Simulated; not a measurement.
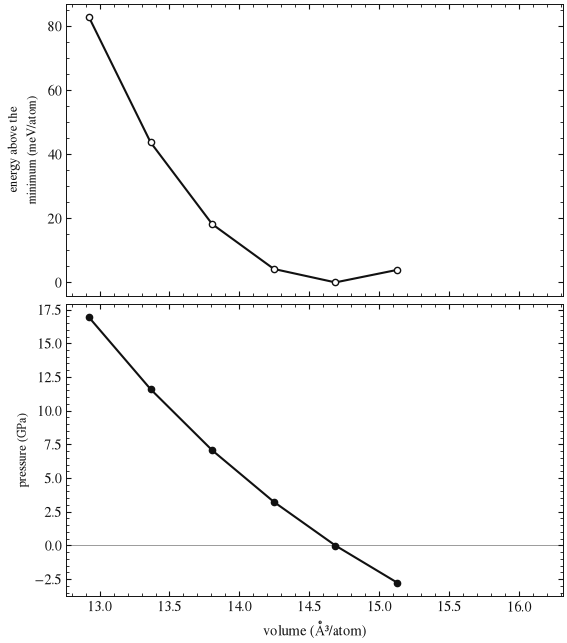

The picture above shows the energy above the minimum and pressure against volume for Al₃Cu, space group P4/mmm (No. 123).

Cell as given: a = 2.780 Å, b = 2.780 Å, c = 7.603 Å, α = 90.00°, β = 90.00°, γ = 90.00°; 4 atoms.

Computed with an electronic-structure code: third-order Birch-Murnaghan fit to density functional energies at scaled volumes of the given relaxed cell, shape and atoms relaxed at each volume (as far as symmetry leaves them free); energies count from the fitted minimum; plane waves with PAW datasets, Γ-centred k mesh. Level: PBEsol, no spin polarisation.

wave cutoff 420 eV; k mesh 16×16×6; occupations Gaussian; smearing width 0.1 eV.

The points at volume 15.568 Å³/atom and 16.155 Å³/atom are left out of the plot. What values does the calculation give there?

| volume (Å³/atom) | energy above the minimum (meV/atom) | pressure (GPa) |
| --- | --- | --- |
| 15.568 | 14.8 | −5.06 |
| 16.155 | 38.2 | −7.56 |

Timing: 8 of the runs behind this (inputs of 4 atoms) needed 28 to 37 s of wall time each (median 32 s), on one thread of Arm Neoverse V2 or Intel Xeon Platinum 8488C (Sapphire Rapids). The hosts were shared with other jobs. The program was a development build.
